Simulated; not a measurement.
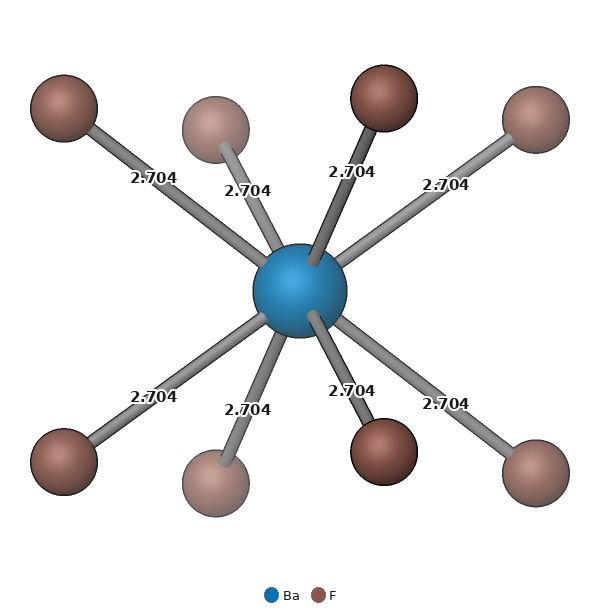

The surroundings of site Ba1 (at 0.000, 0.000, 0.000) in BaF₂ in space group Fm-3m, with bond lengths in Å.

Source of the atomic positions: coordinates from a relaxation with the program, DFT PBE, scalar-relativistic, plane waves, PAW.

```yaml
crystal:
  lattice:
    - [6.24478, 0.00000, 0.00000]
    - [0.00000, 6.24478, 0.00000]
    - [0.00000, 0.00000, 6.24478]
  atoms:
    - { symbol: Ba, position: [0.00000, 0.00000, 0.00000] }
    - { symbol: F, position: [0.25000, 0.75000, 0.75000] }
    - { symbol: F, position: [0.25000, 0.25000, 0.75000] }
    - { symbol: Ba, position: [0.00000, 0.50000, 0.50000] }
    - { symbol: F, position: [0.25000, 0.25000, 0.25000] }
    - { symbol: F, position: [0.25000, 0.75000, 0.25000] }
    - { symbol: Ba, position: [0.50000, 0.00000, 0.50000] }
    - { symbol: F, position: [0.75000, 0.75000, 0.25000] }
    - { symbol: F, position: [0.75000, 0.25000, 0.25000] }
    - { symbol: Ba, position: [0.50000, 0.50000, 0.00000] }
    - { symbol: F, position: [0.75000, 0.25000, 0.75000] }
    - { symbol: F, position: [0.75000, 0.75000, 0.75000] }
```

Bond valence s = exp((R0 − d)/b), R0 fitted to published crystal structures with b = 0.37 Å; R0 in Å: Ba2+–F 2.172.

**Calculate the bond-valence sum of Ba1 from the bonds drawn.**

8 × 0.237 = 1.90 v.u., against a formal valence of 2: underbonded (bonds long for this ion) by 0.10.

**And over the whole structure?**

```
site              x, y, z  formal valence  bond-valence sum  difference
 Ba1  0.000, 0.000, 0.000              +2              1.90       -0.10
  F1  0.250, 0.750, 0.750              −1              0.95       -0.05
```

These sums include all anions within 5 Å. The global instability index (root mean square of the differences over all atoms) is 0.07 v.u.: little strain. Cells relaxed with PBE tend to have slightly long bonds, which would lower such sums; a cell held at other lengths needn't follow.

A run of the PBE cell relaxation behind this (3 atoms in its input) took 1.3 s on 4 threads of Intel Xeon Platinum 8488C (Sapphire Rapids), with a peak memory of 0.41 GiB. Command: `dft run input.yaml --threads 4 --pin off --max-ram 6144MiB --backend cpu --events-out ev --progress --plain --runs-dir out`. The host was shared with other jobs. The program was a development build.
